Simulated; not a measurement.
Consider TiZn3.

Input

```
crystal:
  lattice:
    - [3.8933479555, 0.0, 0.0]
    - [0.0, 3.8933479555, 0.0]
    - [0.0, 0.0, 3.8933479555]
  atoms:
    - { symbol: Ti, position: [0.0, 0.0, 0.0] }
    - { symbol: Zn, position: [0.0, 0.5, 0.5] }
    - { symbol: Zn, position: [0.5, 0.0, 0.5] }
    - { symbol: Zn, position: [0.5, 0.5, 0.0] }
basis:
  ecutwfc: 420
kpoints:
  mp_grid: { grid: [10, 10, 10] }
hamiltonian:
  xc: pbesol
scf:
  occupations: { method: gaussian, width: 0.1 }
output:
  forces: true
  stress: true
  eigenvalues: true
  write_density: true
  write_potential: true
  elf: true
  volumetric_format: npy
```

Launched as:

```sh
dft run input.yaml --threads 1 --pin off --max-ram 2560MiB --backend cpu --events-out ev --progress --plain --runs-dir out
```

Below, planes, directions and counts refer to the conventional cell (a = 3.89 Å, b = 3.89 Å, c = 3.89 Å, α = 90.00°, β = 90.00°, γ = 90.00°).

Space group Pm-3m; changed on purpose from its base cell (volume × 1.03); computed pressure about −3 GPa in this cell; computed without spin polarisation.

These are results of an electronic-structure code, DFT PBEsol, scalar-relativistic, plane waves, PAW, not measurements.

Q: Predict the valence pseudo-density and electron localisation function between the atoms.

A: Ti–Zn (2.75 Å): ρ is about 0.21 e/Å³ halfway; the ELF is about 0.25 at the midpoint (no localised pair shows between them).

Q: Does the calculation make it a metal, or give it a gap?

A: It has no gap at the Fermi level in this calculation.

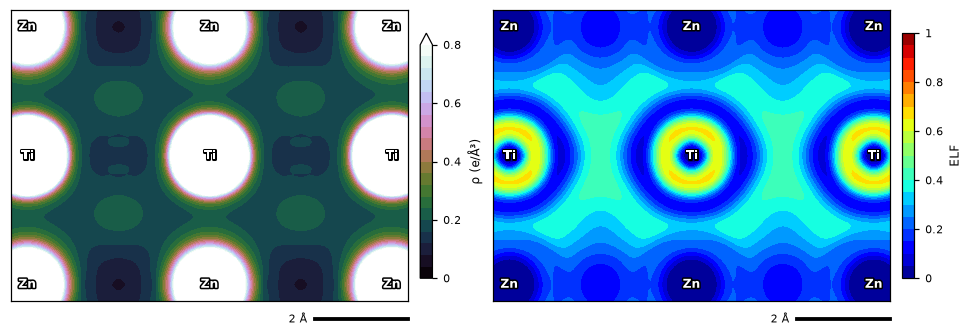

Computed valence pseudo-density and electron localisation function on the (110) plane of the conventional cell, in this order. 

Time and hardware: a run of the PBEsol single point behind this (4 atoms in its input) took 8.6 s of wall time on one thread of Arm Neoverse V1, with a peak memory of 0.37 GiB. The host was shared with other jobs. The program was a development build.
